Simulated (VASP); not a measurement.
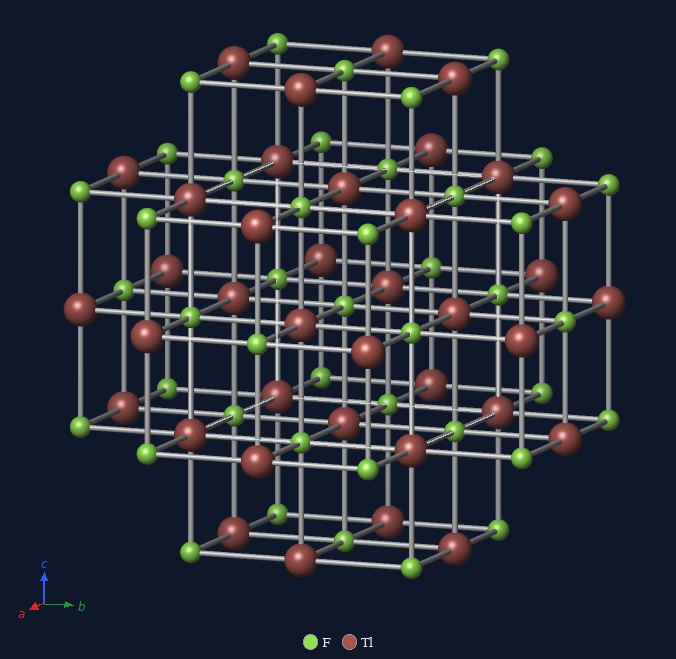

The crystal in a ball-and-stick representation, seen slightly off an axis. Lines trace the edges of the drawn cell (a repeat of the simulation cell). Atoms just outside the outline that bond to atoms inside are added.

Explain the picture.

Its composition is TlF. Strictly the space group is Immm (No. 71, within 0.01 Å). It is a distorted form of a face-centred cubic structure, space group Fm-3m (No. 225) within 0.25 Å: rock salt (NaCl type). In the cell are 4 Tl, 4 F, which makes 4 formula units. F is linked to six Tl in an octahedral arrangement. Around each Tl lie six F in an octahedral arrangement. The bonds build a three-dimensional framework.

The model was built from a structure listed in the Materials Project. The cell was then strained or its atoms displaced on purpose. It was the input of a calculation with VASP.

The r2SCAN single point behind this (2 atoms in its input) took 3.6 min of wall time on one MPI rank of Intel Xeon Platinum 8488C. The command was `mpirun -np 1 vasp_std`. The host was shared with other jobs, which can slow a run.
